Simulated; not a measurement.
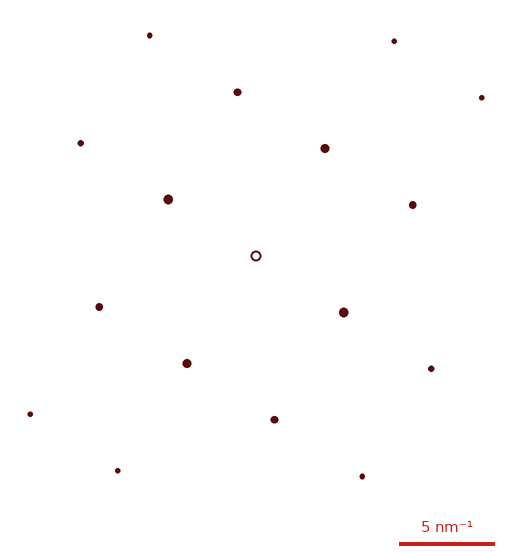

Computed electron diffraction pattern, 200 kV, single scattering only, B = 0.3 Å².

Candidate phases (model or computed cells):
A. Ir, space group Im-3m (No. 229), a = 3.09 Å
B. Ir, space group Im-3m (No. 229), a = 3.11 Å
C. Ir, space group Fm-3m (No. 225), a = 3.888 Å
D. Ir, space group Pm-3m (No. 221), a = 2.57 Å

**Identify the phase and the zone axis.**

Candidate D (Ir), along [211] or an equivalent direction. The spots form a rectangular net whose two shortest vectors correspond to d = 1.82 Å and 1.48 Å, 90.0° apart. They index as 0 -1 1 and -1 1 1; no zone of the other candidates with indices up to 3 has this net.

Cost: 4 timed runs behind this took 1.2 to 22 s of wall time each, on 1 to 4 threads of various Arm Neoverse and Intel Xeon processors (where recorded). Some hosts were shared with other jobs. The program was a development build.
